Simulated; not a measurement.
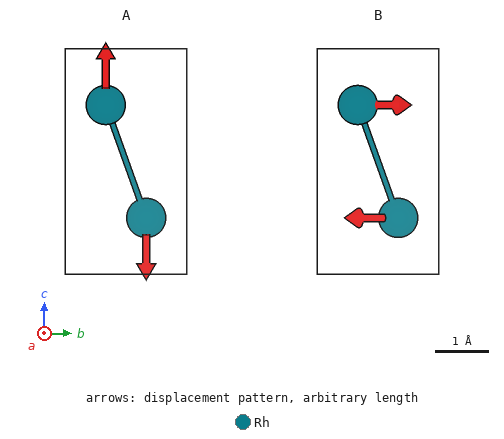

Modes of solid Rh, space group P6₃/mmc (No. 194), at the zone centre (one member of each degenerate set). The red arrows give the relative displacements of the atoms. Style: ball-and-stick. Shown: the cell of the calculation, along the a axis.

All numbers below come from DFT LDA, scalar-relativistic, plane waves, PAW.

The frequencies depend somewhat on the k-mesh and the smearing.

**Give the symmetry species and the selection rules of each.**

A is B₁g, silent by symmetry (neither infrared- nor Raman-active) (257 cm⁻¹). B is E₂g, Raman-active by symmetry (156 cm⁻¹). The crystal has a centre of inversion, so no mode is both. In a metal the free carriers screen the infrared response.

Time and hardware: the LDA phonon run behind this took 39 s on one thread of Intel Xeon 6975P-C (Granite Rapids), with a peak memory of 1.2 GiB. The host was shared with other jobs. The program was a development build.
